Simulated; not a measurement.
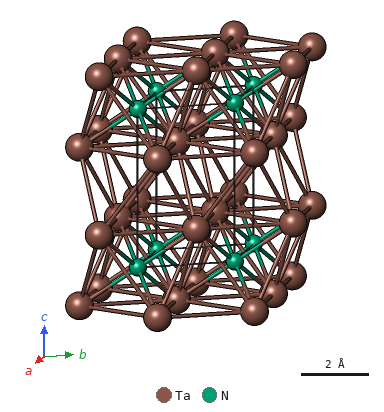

The crystal in a ball-and-stick representation, seen slightly off an axis. Atoms at the boundary of the conventional unit cell (the box) are drawn once for each face, edge or corner they touch. Bonds that leave the box are completed with the atoms at their other ends. Cell: a = 3.08 Å, b = 3.08 Å, c = 4.82 Å, α = 90.00°, β = 90.00°, γ = 120.00°.

Its origin is a structure listed in the Materials Project. Earlier steps of the study may have refined or changed the cell and positions. A calculation with the program used it as input.

### Characterise what is shown.

The stoichiometry is Ta₂N. Space group: P-3m1 (No. 164). Lattice: primitive hexagonal. Cell content 2 Ta, 1 N; Z = 1. As the bonds are drawn, the neighbour counts come to Ta 15 and N 6.

Computational set-up: DFT PBEsol, scalar-relativistic, plane waves, PAW, wavefunction cutoff 420 eV, an 18×18×10 k-point grid, Gaussian smearing of 0.1 eV, no spin polarisation.

### What does the calculation say: metal or gapped?

No gap: in this calculation bands cross the Fermi level.

### Predict the Bader charges.

Ta +0.88 e; N -1.77 e.

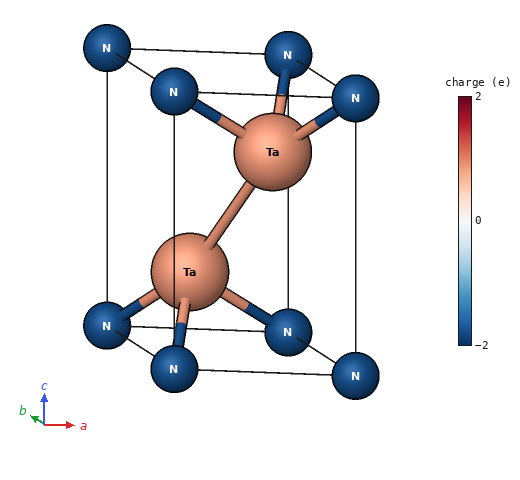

The atoms coloured by those charges. The run's cell of 3 atoms is drawn.

### Are forces and stress small enough to call this relaxed?

Yes. All forces vanish to within 0.01 eV/Å. The pressure is 0.0 GPa, close to zero.

The PBEsol single point behind this (3 atoms in its input) took 3 min of wall time on one thread of Intel Xeon at 2.5 GHz (Skylake/Cascade Lake), with a peak memory of 0.77 GiB. The command was `dft run input.yaml --threads 1 --pin off --max-ram 2560MiB --backend cpu --events-out ev --progress --plain --runs-dir out`. The host was shared with other jobs. The program was a development build.
